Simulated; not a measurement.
Input file:

```
crystal:
  lattice:
    - [3.3178488582, 0.0, 0.0]
    - [-1.6589244291, 2.8733413971, 0.0]
    - [0.0, 0.0, 36.41830731]
  atoms:
    - { symbol: W, position: [0.66666667, 0.33333333, 0.90611047] }
    - { symbol: W, position: [0.66666667, 0.33333333, 0.280468] }
    - { symbol: W, position: [0.33333333, 0.66666667, 0.719532] }
    - { symbol: W, position: [0.33333333, 0.66666667, 0.09388953] }
    - { symbol: Se, position: [0.33333333, 0.66666667, 0.95178674] }
    - { symbol: Se, position: [0.33333333, 0.66666667, 0.32610682] }
    - { symbol: Se, position: [0.66666667, 0.33333333, 0.76520455] }
    - { symbol: Se, position: [0.66666667, 0.33333333, 0.1395502] }
    - { symbol: Se, position: [0.33333333, 0.66666667, 0.8604498] }
    - { symbol: Se, position: [0.33333333, 0.66666667, 0.23479545] }
    - { symbol: Se, position: [0.66666667, 0.33333333, 0.67389318] }
    - { symbol: Se, position: [0.66666667, 0.33333333, 0.04821326] }
kpoints:
  mp_grid: { grid: [9, 9, 1] }
hamiltonian:
  xc: pbesol
scf:
  occupations: { method: fermi_dirac, width: 0.03 }
relax:
  f_tol: 0.01
  cell: {}
  max_steps: 120
output:
  write_density: true
  write_potential: true
  elf: true
  volumetric_format: npy
```

Launched as:

```sh
dft run input.yaml --threads 4 --pin off --max-ram 4608MiB --backend cpu --events-out ev --progress --plain --runs-dir out
```

Below, planes, directions and counts refer to the conventional cell (a = 3.27 Å, b = 3.27 Å, c = 35.78 Å, α = 90.00°, β = 90.00°, γ = 120.00°).

The fields are those of the run's last geometry, not of the input's.

Space group P-3m1; a cell that goes back to a database of computed crystals (as listed there, or changed since), not necessarily the ambient phase; started from the database structure prototype, which need not be the ambient phase.

Theory: DFT, PBEsol, plane waves, PAW.

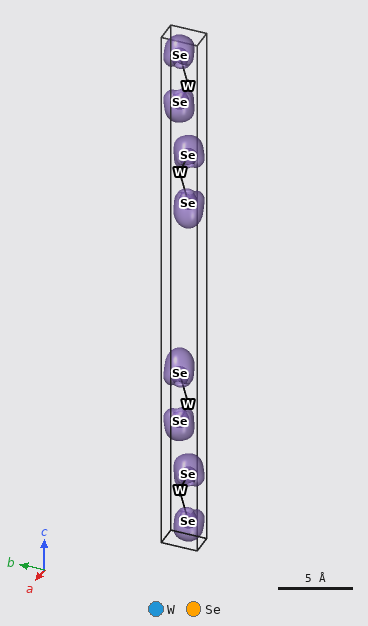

WSe₂. Isosurface of the electron localisation function at 0.7 (purple), seen at an oblique angle. Only the valence region is drawn (cores and ρ < 0.01 e/Å³ removed). Sticks mark near contacts.

> Describe the localisation domains.

At this value the surface marks out eight regions wrapped around Se (the valence shell of each), counted in one cell of 12 atoms. Regions shared between cells count once. Profiles from the grid: W–Se (2.52 Å): the ELF is about 0.55 at the midpoint.

The PBEsol relaxation behind this (12 atoms in its input) needed 62 s of wall time on 4 threads of Arm Neoverse V1, with a peak memory of 1.3 GiB. The host was shared with other jobs. The program was a development build.
